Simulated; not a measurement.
System: Te₂Mo, space group P6_3/mmc (No. 194).

Starting cell:
```cif
data_structure
_symmetry_space_group_name_H-M 'P 1'
_symmetry_Int_Tables_number 1
_cell_length_a 3.5566
_cell_length_b 3.5566
_cell_length_c 15.3429
_cell_angle_alpha 90.000
_cell_angle_beta 90.000
_cell_angle_gamma 120.000
_cell_volume 168.08
loop_
_atom_site_label
_atom_site_type_symbol
_atom_site_fract_x
_atom_site_fract_y
_atom_site_fract_z
_atom_site_occupancy
Te1 Te 0.33333 0.66667 0.63215 1
Te2 Te 0.66667 0.33333 0.13215 1
Te3 Te 0.33333 0.66667 0.86785 1
Te4 Te 0.66667 0.33333 0.36785 1
Mo1 Mo 0.33333 0.66667 0.25000 1
Mo2 Mo 0.66667 0.33333 0.75000 1
```

How it was computed, with an electronic-structure code: static Raman activity and infrared intensity of zone-centre phonons of an insulator with atoms at rest in the given cell, summed over the level, zero field, imaginary frequencies are negative; plane waves with PAW datasets. Level: PBE, no spin polarisation.

| setting | value |
| --- | --- |
| wave cutoff | 420 eV |
| k mesh | 12×12×2 |
| occupations | fixed |
| pressure | 0 GPa |

What does the calculation give for the infrared and Raman spectrum of the zone-centre phonons?

The strongest infrared line is at 229.1 cm⁻¹, and no other reaches 6 % of it. The strongest Raman line is at 167.8 cm⁻¹, and no other reaches 6 % of it. No mode is active in both spectra, the mutual exclusion of a crystal with an inversion centre.

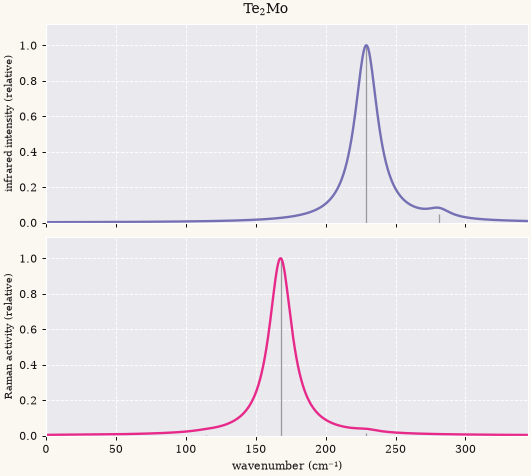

Lines are broadened by Lorentzians of 20 cm⁻¹ full width; each panel is scaled to its strongest line. These are zero-field (TO) frequencies; inactive modes don't show.

Limits of the calculation: weakly bound, no dispersion correction.

The PBE phonon run behind this took 21 min of wall time on 2 threads of AMD EPYC 9R45 (Zen 5), with a peak memory of 3.6 GiB. Launch command: `dft run input.yaml --threads 2 --pin off --max-ram 6144MiB --backend cpu --events-out ev --progress --plain --runs-dir out`. The host was shared, so the time is rough. The program was a development build.
